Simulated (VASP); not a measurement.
# A series of single points on NdCd

System: NdCd (Pm-3m, 2 atoms in the cell).
Method: Kohn-Sham DFT of a periodic cell, PBE, VASP PAW PBE potentials, recommended, spin-polarised (VASP 6.6.1).

The 7 runs differ only in the geometry, by an even scaling of the cell at fixed fractional positions. The structure derives from a Materials Project entry.

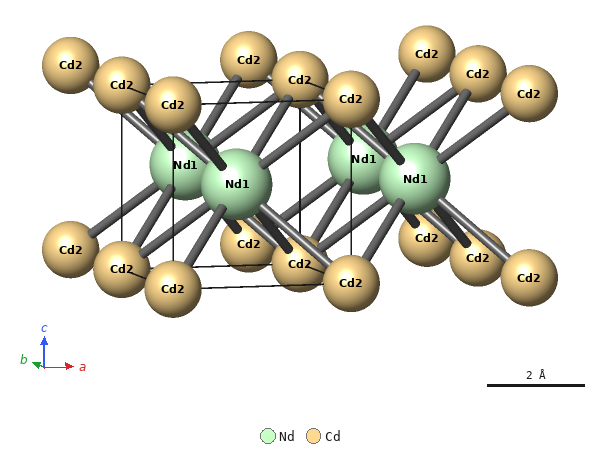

Figure 1. The structure of run 4 (ball-and-stick view of the cell of the calculation, repeated 2 × 2 × 1, seen slightly off an axis; atoms are numbered from 1 in the order of the input).

### INCAR of run 4
```
SYSTEM = NdCd
ALGO = Normal
EDIFF = 1E-7
ENCUT = 520
GGA = PE
ISIF = 2
ISMEAR = -1
ISPIN = 2
LASPH = .True.
LCHARG = .False.
LMAXMIX = 6
LORBIT = 11
LREAL = .False.
LWAVE = .False.
MAGMOM = 3 0
NBANDS = 24
NELM = 150
PREC = Accurate
SIGMA = 0.05
```

### KPOINTS of run 4
```
k-points
0
Gamma
  7 7 7
  0 0 0
```

### POSCAR of run 4
```
NdCd
1.0
    3.8446074700      0.0000000000      0.0000000000
    0.0000000000      3.8446074700      0.0000000000
    0.0000000000      0.0000000000      3.8446074700
Nd Cd
1 1
Direct
    0.5000000000      0.5000000000      0.5000000000
    0.0000000000      0.0000000000      0.0000000000
```

Command:
```bash
cat potpaw_PBE.64/Nd/POTCAR potpaw_PBE.64/Cd/POTCAR > POTCAR
mpirun -np 1 vasp_std > vasp.out
```

Lattice vectors (Å) and fractional positions of run 4:
```
   3.844607    0.000000    0.000000
   0.000000    3.844607    0.000000
   0.000000    0.000000    3.844607
Nd  0.500000  0.500000  0.500000
Cd  0.000000  0.000000  0.000000
```

Run 2 has the same physical settings and fractional positions; its lattice vectors (Å) are:
```
   3.792647    0.000000    0.000000
   0.000000    3.792647    0.000000
   0.000000    0.000000    3.792647
```

### Results, with one run withheld

| run | volume per atom (Å³) | free energy per atom, from the lowest run given (meV) | pressure (GPa) |
| --- | --- | --- | --- |
| 1 | 26.709 | 50.22 | 5.30 |
| 2 | 27.277 | ? | ? |
| 3 | 27.845 | 20.19 | 3.06 |
| 4 | 28.414 | 10.67 | 2.16 |
| 5 | 28.982 | 4.31 | 1.29 |
| 6 | 29.550 | 0.85 | 0.49 |
| 7 | 30.118 | 0.00 | −0.21 |

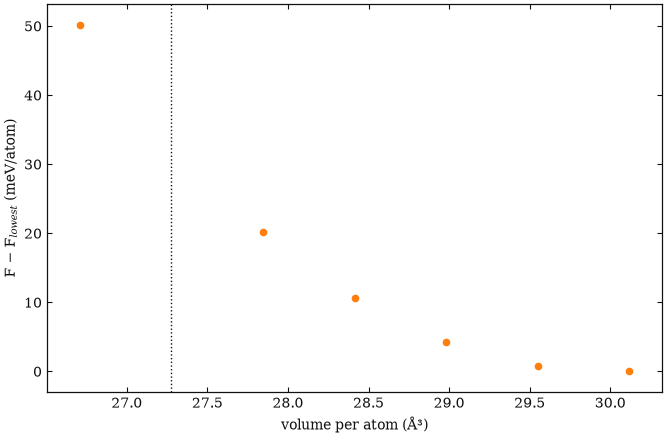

Figure 2. Free energy per atom of the runs given; the dotted line marks run 2.

Fit the runs given and predict run 2.

A cubic polynomial in V^(−2/3) (the Birch–Murnaghan form), fitted to the 6 runs given, misses them by at most 0.02 meV per atom. With x = V^(−2/3) − 0.10701 Å⁻², it reads F = 8.648 + 4958.4 x + 7.1155e+05 x² + 9.3297e+05 x³ (meV per atom). At run 2 it gives 33.26 meV per atom, and the run itself gives 33.26. The slope of the fit gives a pressure −dF/dV of 4.21 GPa there, and the run prints 4.10 GPa. The two needn't agree exactly: the fit is approximate, and the printed stress carries an error of its own. The fit has its minimum at 30.032 Å³ per atom, where V d²F/dV² gives 35.6 GPa: the bulk modulus at this level, since symmetry fixes the shape and the positions.

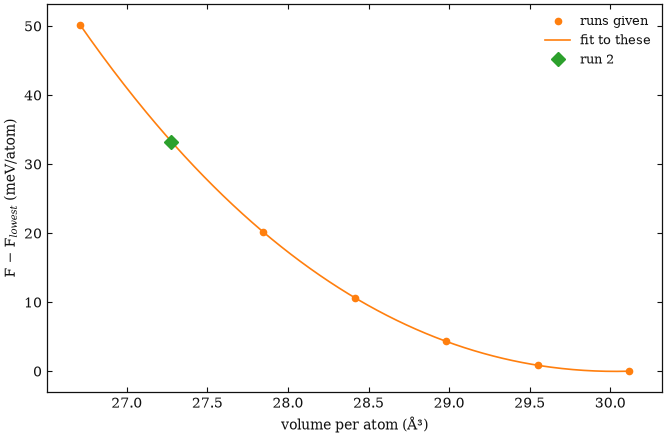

Figure 3. The fit and the withheld run.

### OSZICAR and lines of OUTCAR (run 2)
```
N       E                     dE             d eps       ncg     rms          rms(c)
DAV:   1     0.179000943589E+03    0.17900E+03   -0.11368E+04  2536   0.277E+03
DAV:   2     0.943025189662E+01   -0.16957E+03   -0.15563E+03  3008   0.362E+02
DAV:   3    -0.657837563352E+01   -0.16009E+02   -0.15574E+02  3064   0.122E+02
DAV:   4    -0.754623457348E+01   -0.96786E+00   -0.96470E+00  3216   0.126E+01
DAV:   5    -0.764448795486E+01   -0.98253E-01   -0.98225E-01  2568   0.279E+00    0.344E+01
DAV:   6    -0.258677997050E+02   -0.18223E+02   -0.15031E+02  2288   0.946E+01    0.583E+01
DAV:   7    -0.785871635047E+01    0.18009E+02   -0.14816E+01  2720   0.848E+01    0.161E+01
DAV:   8    -0.767076415783E+01    0.18795E+00   -0.24018E+00  2664   0.262E+01    0.140E+01
DAV:   9    -0.821866502107E+01   -0.54790E+00   -0.35364E-01  3048   0.497E+00    0.115E+01
DAV:  10    -0.780477800834E+01    0.41389E+00   -0.10424E+00  2904   0.102E+01    0.510E+00
DAV:  11    -0.788693015243E+01   -0.82152E-01   -0.12458E-01  3056   0.298E+00    0.497E+00
DAV:  12    -0.788796593439E+01   -0.10358E-02   -0.18407E-02  2992   0.206E+00    0.245E+00
DAV:  13    -0.789439294535E+01   -0.64270E-02   -0.43817E-03  3096   0.502E-01    0.185E+00
DAV:  14    -0.789700096458E+01   -0.26080E-02   -0.54354E-03  2784   0.817E-01    0.504E-01
DAV:  15    -0.789721605950E+01   -0.21509E-03   -0.11676E-03  3296   0.415E-01    0.221E-01
DAV:  16    -0.789726177245E+01   -0.45713E-04   -0.15377E-04  2848   0.844E-02    0.830E-02
DAV:  17    -0.789728754652E+01   -0.25774E-04   -0.50314E-05  3112   0.958E-02    0.105E-01
DAV:  18    -0.789729364492E+01   -0.60984E-05   -0.25491E-05  2832   0.468E-02    0.353E-02
DAV:  19    -0.789729346879E+01    0.17613E-06   -0.40699E-06  3088   0.286E-02    0.668E-03
DAV:  20    -0.789729344304E+01    0.25747E-07   -0.15088E-07  2008   0.378E-03
   1 F= -.78972934E+01 E0= -.78605770E+01  d E =-.734330E-01  mag=     3.7709
[... from OUTCAR:]
  free energy    TOTEN  =        -7.89729344 eV
  energy without entropy =       -7.82386046  energy(sigma->0) =       -7.86057695
 E-fermi :   4.0474     XC(G=0): -10.4321     alpha+bet :-10.2042
  free  energy   TOTEN  =        -7.8972934430 eV
  energy  without entropy=       -7.8238604596  energy(sigma->0) =       -7.86057695
```

Wall times with 2 atoms in the input: PBE equation of state (6 runs), 54 to 75 s each; PBE single point, 70 s. They ran on one MPI rank of Intel Xeon Platinum 8488C (Sapphire Rapids). Each time covers all that its run computed. The hosts were shared with other jobs, which can slow a run.
